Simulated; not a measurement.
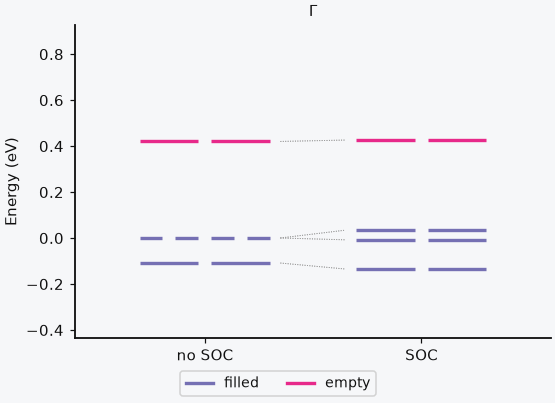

Levels at Γ, each bar one state with spin counted. Zero is the valence top without spin-orbit coupling, and the two sets are aligned on the mean of the six top valence states at Γ.

System: wurtzite InP, space group P6_3mc (No. 186), 4 atoms in the cell; a = 4.168 Å, c = 6.840 Å (hexagonal axes). Run without spin-orbit coupling: LDA, built-in PAW, 7×7×4 k mesh, 420 eV cutoff, Fermi-Dirac smearing of 0.05 eV. Run with it: LDA, built-in PAW, 7×7×4 k mesh, 420 eV cutoff, Fermi-Dirac smearing of 0.05 eV. Neither carries moments.

Q: How does spin-orbit coupling change the valence top at Γ?

A: Without it a twofold level lies 0.109 eV above a single one. The coupling mixes them into three pairs, the lower two 0.042 and 0.169 eV under the top one.

Q: What happens to the direct gaps?

A: The vertical gap goes from 0.42 to 0.39 eV at Γ.

The PAW data sets were made with another functional. LDA, GGA and most meta-GGA functionals understate gaps. The usual form of InP is zincblende.

Wall times with 4 atoms in the input: LDA single point, 4.3 s on one thread of Intel Xeon at 2.3 GHz; LDA single point with spin-orbit coupling, 16 s on 2 threads of Arm Neoverse V1. Each time covers all that its run computed. The hosts were shared, and the program was a development build.
